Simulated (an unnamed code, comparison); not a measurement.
System: ZrIrSi (orthorhombic Co2Si-type), space group Pnma (No. 62).

Computed with the unnamed code: density functional and related methods for the ideal system with static nuclei, beside a published experiment.

method LDA; wave cutoff 420 eV; k mesh 6x10x6.

The measurement: powder X-ray diffraction; bulk crystal.

Describe the result: the comparison of calculated and measured values of the lattice constant. The cases: a; b; c.

The mean deviation, computed less measured, is −0.063 Å and the mean absolute deviation 0.063 Å; every computed value is too low. The largest miss is that of c: 7.321 computed against 7.413 Å measured. The values, computed (measured): a 6.484 (6.557); b 3.918 (3.942); c 7.321 (7.413).

```csv
value,computed lattice constant (Å),measured
a,6.484,6.557
b,3.918,3.942
c,7.321,7.413
```

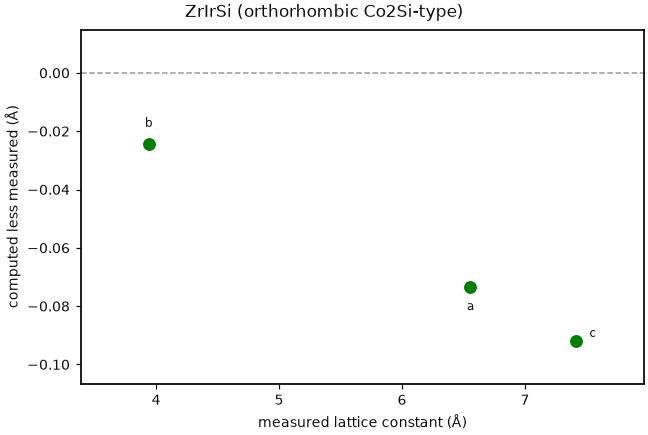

The deviations are plotted against the measured values.

Caveats: about the measurement of a: polycrystalline sample; measurement temperature not stated; same cell length in the same Pnma setting; measured presumably near room temperature, computed with static nuclei; about the measurement of b: polycrystalline sample; measurement temperature not stated; same cell length in the same Pnma setting; measured presumably near room temperature, computed with static nuclei; about the measurement of c: polycrystalline sample; measurement temperature not stated; same cell length in the same Pnma setting; measured presumably near room temperature, computed with static nuclei.

Notes kept with the whole set of runs made for this paper; some concern runs or levels that aren't shown here:
- Cells, moduli and phonons were computed without spin-orbit coupling.

Run times: 6 of the runs behind this (unnamed code; inputs of 12 atoms) needed 1.8 to 84 s of wall time each (median 47 s), on 4 threads of AMD EPYC 9R45 (Zen 5). For example: LDA cell relaxation, 45 s. Launch command: `dft run input.yaml --threads 4 --pin off --max-ram 10240MiB --backend cpu --events-out ev --progress --plain --runs-dir out`. The hosts were shared, and the unnamed code was a development build.
